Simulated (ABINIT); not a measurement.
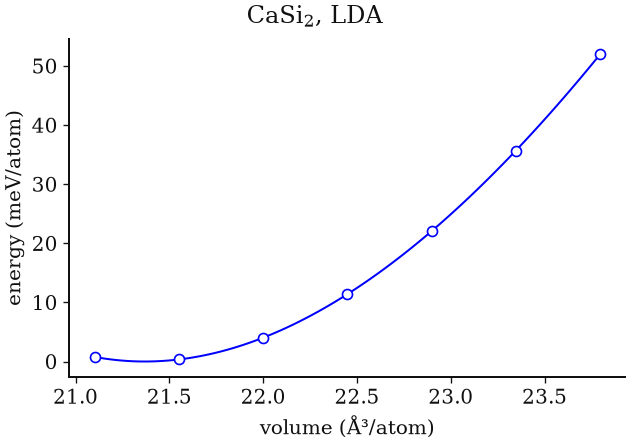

Caption: Energy against volume for CaSi₂, space group R-3m (No. 166).

A third-order Birch–Murnaghan fit gives V0 = 21.37 Å³/atom, B0 = 72.9 GPa and B′ = 4.2. The energy is 0.78 meV/atom at volume 21.10 Å³/atom and 51.97 meV/atom at 23.80 Å³/atom; the lowest computed point is at volume 21.55 Å³/atom (0.35 meV/atom), in a single well.

How it was computed, with ABINIT 10.8.3: plane-wave DFT, no spin polarisation; energies at scaled volumes of the given cell, shape and fractions fixed, counted from the fit's minimum, third-order Birch-Murnaghan fit. Level: LDA.

k mesh 8×8×8; occupations Fermi–Dirac; smearing width 0.05 eV; potentials JTH PAW LDA v2.0; wave cutoff 326.5 eV; program settings ecut fine grid 653.073 eV.

Cell as given: a = 5.725 Å, b = 5.725 Å, c = 5.725 Å, α = 39.17°, β = 39.17°, γ = 39.17°; 3 atoms.

Keep in mind: cutoff too low for stress; pressures at fixed basis lie under the slope of the energies; the cutoff is too low for a sound stress, which is left out; the atomic fractions, and in a volume scan the shape, are frozen while scaling, which makes layered, chain and framework solids too stiff.

Run time: the LDA equation of state behind this (3 atoms in its input) took 3.2 min of wall time on one thread of Arm Neoverse V2. The command was `abinit run.abi > log 2>&1`. The host was shared with other jobs.
